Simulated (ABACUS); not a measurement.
## A series of single points on Ti3AlN

System: Ti3AlN (Pm-3m, 5 atoms in the cell).
Method: Kohn-Sham DFT of a periodic cell, PBE, PseudoDojo NC SR 0.4.1 PBE standard, no spin polarisation (ABACUS 3.10.1).

The 7 runs differ only in the geometry, by an even scaling of the cell at fixed fractional positions. The structure derives from a Materials Project entry.

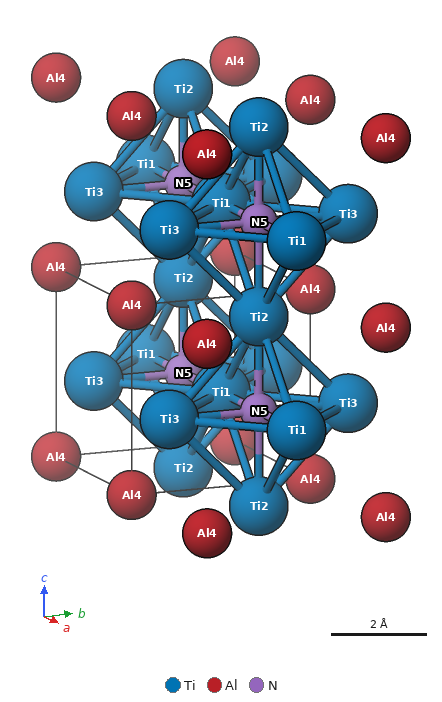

Figure 1. The structure of run 4 (ball-and-stick view of the cell of the calculation, repeated 2 × 1 × 2, seen slightly off an axis; atoms are numbered from 1 in the order of the input).

### Input of run 4
```
INPUT_PARAMETERS
suffix              Ti3AlN
calculation         scf
basis_type          pw
pseudo_dir          ./
symmetry            1
dft_functional      pbe
ecutwfc             84
pseudo_rcut         10
nspin               1
nbands              27
ks_solver           dav
smearing_method     fd
smearing_sigma      0.00367493
scf_thr             1e-08
scf_nmax            100
mixing_type         broyden
mixing_beta         0.7
cal_force           1
cal_stress          1
kpar                4
```

### File STRU of run 4
```
ATOMIC_SPECIES
Ti 47.8670 Ti.upf
Al 26.9815 Al.upf
N 14.0070 N.upf

LATTICE_CONSTANT
1.8897261246

LATTICE_VECTORS
4.1170085867 0.0000000000 0.0000000000
0.0000000000 4.1170085867 0.0000000000
0.0000000000 0.0000000000 4.1170085867

ATOMIC_POSITIONS
Direct

Ti
0.0
3
0.0000000000 0.5000000000 0.5000000000 1 1 1
0.5000000000 0.5000000000 0.0000000000 1 1 1
0.5000000000 0.0000000000 0.5000000000 1 1 1

Al
0.0
1
0.0000000000 0.0000000000 0.0000000000 1 1 1

N
0.0
1
0.5000000000 0.5000000000 0.5000000000 1 1 1
```

### File KPT of run 4
```
K_POINTS
0
Gamma
7 7 7 0 0 0
```

Command:
```bash
OMP_NUM_THREADS=1 mpirun -np 4 abacus > log
```

Run 5 differs from it as follows:
```diff
-4.1170085867 0.0000000000 0.0000000000
-0.0000000000 4.1170085867 0.0000000000
-0.0000000000 0.0000000000 4.1170085867
+4.1442743388 0.0000000000 0.0000000000
+0.0000000000 4.1442743388 0.0000000000
+0.0000000000 0.0000000000 4.1442743388
```

### Results, with one run withheld

```tsv
run	volume per atom (Å³)	free energy per atom, from the lowest run given (meV)	pressure (GPa)
1	13.119	35.29	12.88
2	13.398	16.63	8.59
3	13.677	5.10	4.70
4	13.956	0.00	1.18
5	14.236	?	?
6	14.515	6.68	−4.84
7	14.794	17.39	−7.42
```

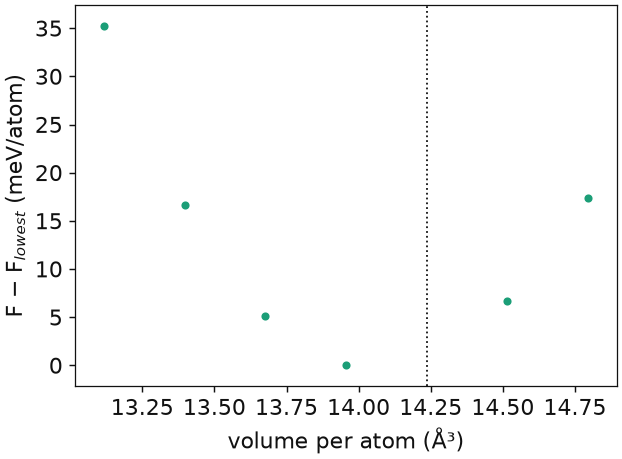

Figure 2. Free energy per atom of the runs given; the dotted line marks run 5.

Fit the runs given and predict run 5.

A cubic polynomial in V^(−2/3) (the Birch–Murnaghan form), fitted to the 6 runs given, misses them by under 0.01 meV per atom. With x = V^(−2/3) − 0.17307 Å⁻², it reads F = 0.67234 + 1515.8 x + 5.4238e+05 x² + 1.8879e+05 x³ (meV per atom). At run 5 it gives 0.71 meV per atom, and the run itself gives 0.72. The slope of the fit gives a pressure −dF/dV of −1.97 GPa there, and the run prints −1.98 GPa. The fit has its minimum at 14.059 Å³ per atom, where V d²F/dV² gives 162 GPa: the bulk modulus at this level, since symmetry fixes the shape and the positions.

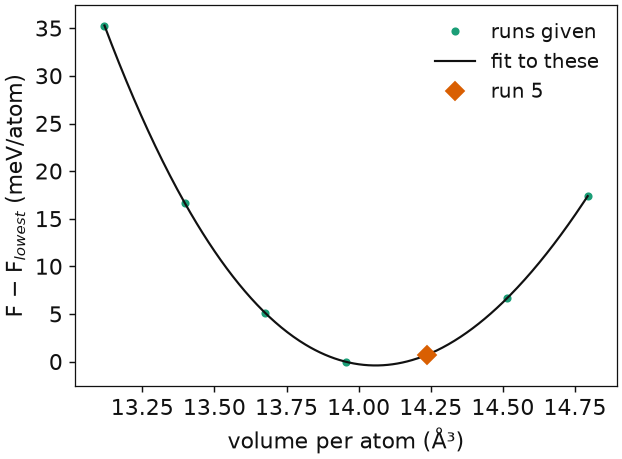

Figure 3. The fit and the withheld run.

### Some lines of the output (run 5)
```
[...]
 E_Fermi        0.9087240447         12.3638249177
 E_Fermi        0.9561818721         13.0095217851
 E_Fermi        0.9521822226         12.9551037612
 E_Fermi        0.9485037133         12.9050550744
 E_Fermi        0.9501008453         12.9267851701
 E_Fermi        0.9505165020         12.9324404708
 E_Fermi        0.9504008051         12.9308663335
 E_Fermi        0.9503708249         12.9304584320
 E_KS(sigma->0) -381.8655447805      -5195.5472788893
 E_Fermi        0.9503873282         12.9306829708
 final etot is -5195.5658616 eV
 EFERMI = 12.930682971 eV
 TOTAL-PRESSURE: -19.828006 KBAR
 !FINAL_ETOT_IS -5195.5658615844631640 eV
```

Timing: 7 timed runs behind this (PBE equation of state; inputs of 5 atoms) took 11 to 14 s of wall time each (median 12 s), on 4 MPI ranks of AMD EPYC 9R14 (Zen 4). The hosts were shared with other jobs.
